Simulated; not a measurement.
CsI: several calculations on one system

**1. Scan**

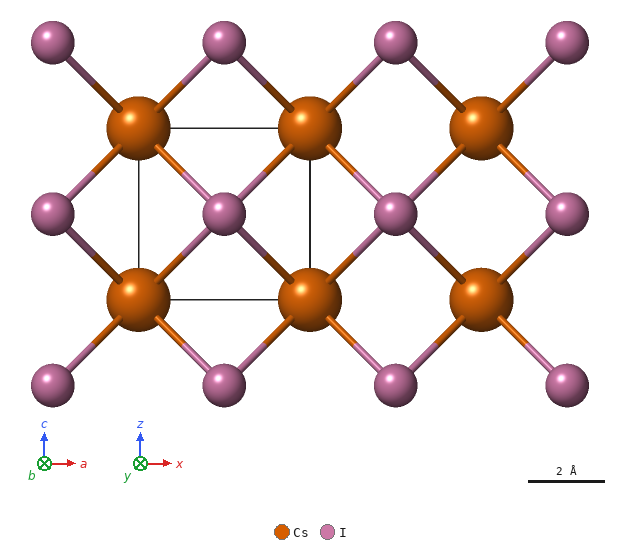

A scan of solid CsI (Pm-3m): the cell is strained in shear in the xz plane, with the atoms kept at their fractional coordinates. x, y and z are the Cartesian axes of the input. The picture shows the reference cell. The picture is a ball-and-stick view of the cell of the calculation, repeated 2 × 2 × 1 with one cell outlined, seen along the b axis.

The calculation used an electronic-structure code, DFT PBE, scalar-relativistic, plane waves, PAW. Set-up: plane-wave cutoff 420 eV; k-point mesh 6 × 6 × 6; occupations gaussian; smearing width 0.05 eV; no spin polarisation. Energies (free energies at the smearing named) are counted from the cell as listed in its source, which wasn't relaxed.

Input
```yaml
crystal:
  lattice:
    - [4.5667, 0.0, 0.0]
    - [0.0, 4.5667, 0.0]
    - [0.0, 0.0, 4.5667]
  atoms:
    - { symbol: Cs, position: [0.0, 0.0, 0.0] }
    - { symbol: I, position: [0.5, 0.5, 0.5] }
basis:
  ecutwfc: 420
kpoints:
  mp_grid: { grid: [6, 6, 6] }
hamiltonian:
  xc: pbe
scf:
  occupations: { method: gaussian, width: 0.05 }
output:
  forces: true
  stress: true
  eigenvalues: true
  write_density: true
  write_potential: true
  elf: true
  volumetric_format: npy
```

Command:
```bash
dft run input.yaml --threads 1 --pin off --max-ram 2560MiB --backend cpu --events-out ev --progress --plain --runs-dir out
```

**What energies does the calculation give (the strain: −0.040, −0.030, −0.020, −0.010, 0.000, 0.005, 0.010, 0.015, 0.020, 0.025, 0.030, 0.035, 0.040)?**

| engineering shear strain | E − E(ref) (meV/atom) |
| --- | --- |
| −0.040 | 1.65 |
| −0.030 | 0.92 |
| −0.020 | 0.41 |
| −0.010 | 0.10 |
| 0.000 | 0.00 |
| 0.005 | 0.03 |
| 0.010 | 0.10 |
| 0.015 | 0.23 |
| 0.020 | 0.41 |
| 0.025 | 0.64 |
| 0.030 | 0.92 |
| 0.035 | 1.26 |
| 0.040 | 1.65 |

Points that are alike by symmetry were computed once.

The lowest computed point lies at the strain 0.00 (0.00 meV/atom). The unrelaxed reference is under a pressure of 0.8 GPa. The distortion takes the space group from Pm-3m to Cmmm. At the strain −0.04 the cell of the drawing goes a 4.567 → 4.568 Å, c 4.567 → 4.568 Å, β 90.0° → 92.3°.

The computed profile (hollow markers are points alike by symmetry):

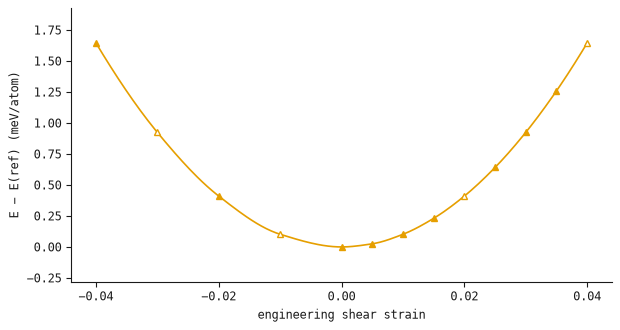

**2. Scan**

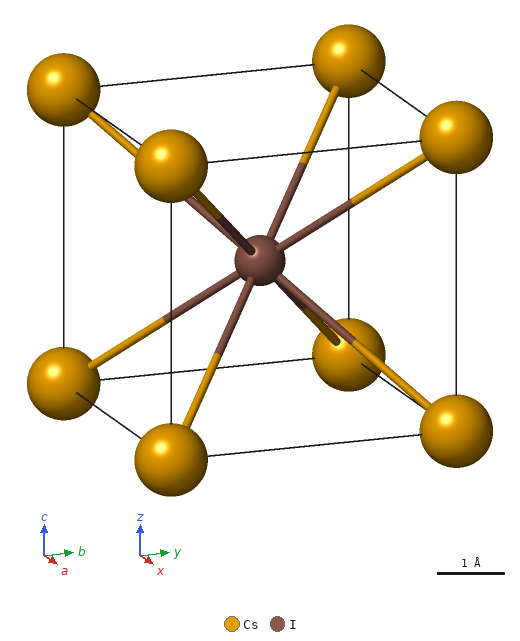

Solid CsI (Pm-3m): the cell is strained equally along x and y and separately along z, with the atoms kept at their fractional coordinates. x, y and z are the Cartesian axes of the input. The picture shows the reference cell. The picture is a ball-and-stick view of the cell of the calculation, seen slightly off an axis.

Method: DFT r2SCAN, scalar-relativistic, plane waves, PAW. Settings: plane-wave cutoff 500 eV; k-point mesh 6 × 6 × 6; occupations gaussian; smearing width 0.05 eV; no spin polarisation. Energies (free energies at the smearing named) are counted from the cell as listed in its source, which wasn't relaxed.

The input:
```yaml
crystal:
  lattice:
    - [4.5667, 0.0, 0.0]
    - [0.0, 4.5667, 0.0]
    - [0.0, 0.0, 4.5667]
  atoms:
    - { symbol: Cs, position: [0.0, 0.0, 0.0] }
    - { symbol: I, position: [0.5, 0.5, 0.5] }
basis:
  ecutwfc: 500
kpoints:
  mp_grid: { grid: [6, 6, 6] }
hamiltonian:
  xc: r2scan
scf:
  occupations: { method: gaussian, width: 0.05 }
output:
  forces: true
  stress: true
  eigenvalues: true
```

Command:
```bash
dft run input.yaml --threads 1 --pin off --max-ram 2560MiB --backend cpu --events-out ev --progress --plain --runs-dir out
```

**Predict the energy profile on a grid with rows −0.050, −0.025, 0.000, 0.025, 0.050 and columns −0.050, −0.025, 0.000, 0.025, 0.050 (strain along x and y; strain along z).**

Rows: strain along x and y; columns: strain along z; values in meV/atom.

```csv
,−0.050,−0.025,0.000,0.025,0.050
−0.050,73.8,53.5,39.9,32.3,30.1
−0.025,36.2,21.2,12.3,8.8,10.1
0.000,16.3,5.4,0.0,−0.5,3.5
0.025,11.1,3.1,0.3,2.0,7.8
0.050,18.0,12.1,11.0,14.2,21.1
```

In pairs of (strain along x and y; strain along z): the lowest computed point lies at (0.000, 0.025) (−0.5 meV/atom), the highest at (−0.050, −0.050) (73.8 meV/atom). The valley is tilted: raising the in-plane strain is made harder by raising the strain along z. Over the ranges scanned the energy rises more along the first axis, the in-plane strain. The pressure runs from −1.1 GPa at (0.050, 0.050) to 3.6 GPa at (−0.050, −0.050).

As a map, interpolated between the computed points (dots):

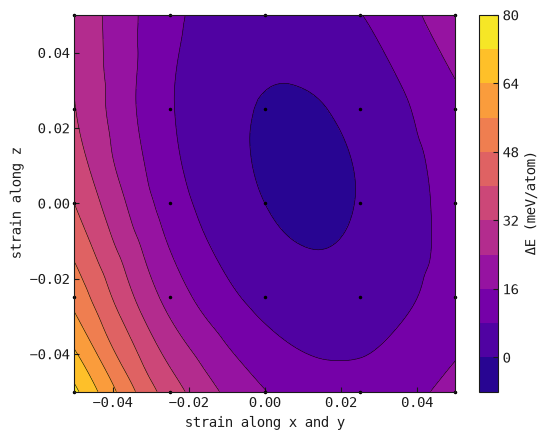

**3. Energy map**

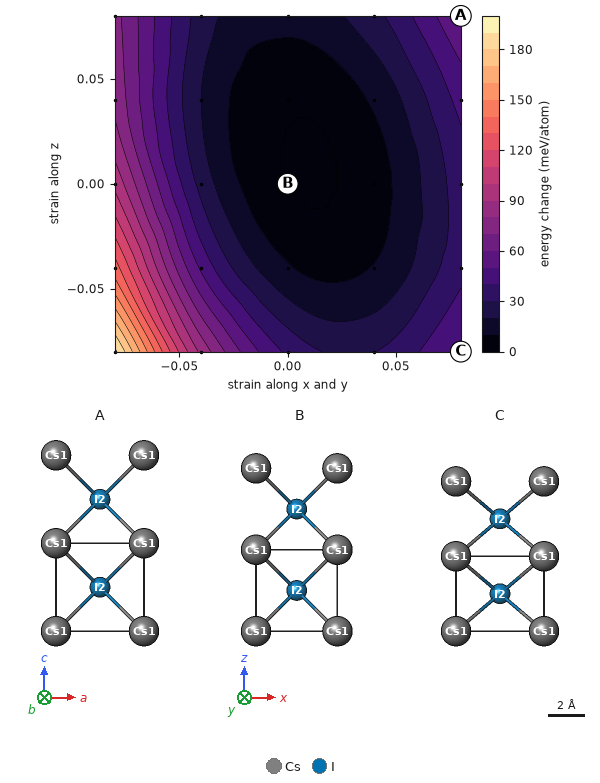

Energy scan for a crystal of CsI (Pm-3m), in which the cell is strained equally along x and y and separately along z, with the atoms kept at their fractional coordinates. x, y and z are the Cartesian axes of the input. The map is interpolated between the computed points (dots). The lettered frames are marked on it. A ball-and-stick model of the cell of the calculation, repeated 1 × 2 × 2 with one cell outlined, seen along the b axis.

Computed with an electronic-structure code, DFT r2SCAN, scalar-relativistic, plane waves, PAW. (plane-wave cutoff 500 eV; k-point mesh 6 × 6 × 6; occupations gaussian; smearing width 0.05 eV; no spin polarisation). Energies (free energies at the smearing named) are counted from the cell as listed in its source, which wasn't relaxed.

What does the map show?

Answer. In pairs of (strain along x and y; strain along z): the lowest computed point lies at (0.000, 0.000) (0.0 meV/atom), the highest at (−0.080, −0.080) (193.0 meV/atom). The valley is tilted: raising the in-plane strain is made harder by raising the strain along z. Over the ranges scanned the energy rises more along the first axis, the in-plane strain. The pressure runs from −1.5 GPa at (0.080, 0.080) to 6.9 GPa at (−0.080, −0.080). The frames lie at A (0.080, 0.080): 59.8 meV/atom, B (0.000, 0.000): 0.0 meV/atom, C (0.080, −0.080): 52.2 meV/atom.

The computed points:

Rows: strain along x and y; columns: strain along z; values in meV/atom.

```tsv
	−0.080	−0.040	0.000	0.040	0.080
−0.080	193.0	135.0	97.7	78.1	73.7
−0.040	87.5	48.4	26.9	20.0	25.7
0.000	37.9	11.2	0.0	1.4	13.4
0.040	29.8	10.6	5.6	11.8	27.1
0.080	52.2	37.0	35.0	43.3	59.8
```

Wall times with 2 atoms in the input, where recorded: PBE single point (9 runs), 2.5 to 5.6 s each; r2SCAN single point (49 runs), 4 to 13 s each. They ran on one thread of Arm Neoverse V1 or Arm Neoverse V2. This isn't a like-for-like benchmark. The hosts were shared, and the program was a development build.
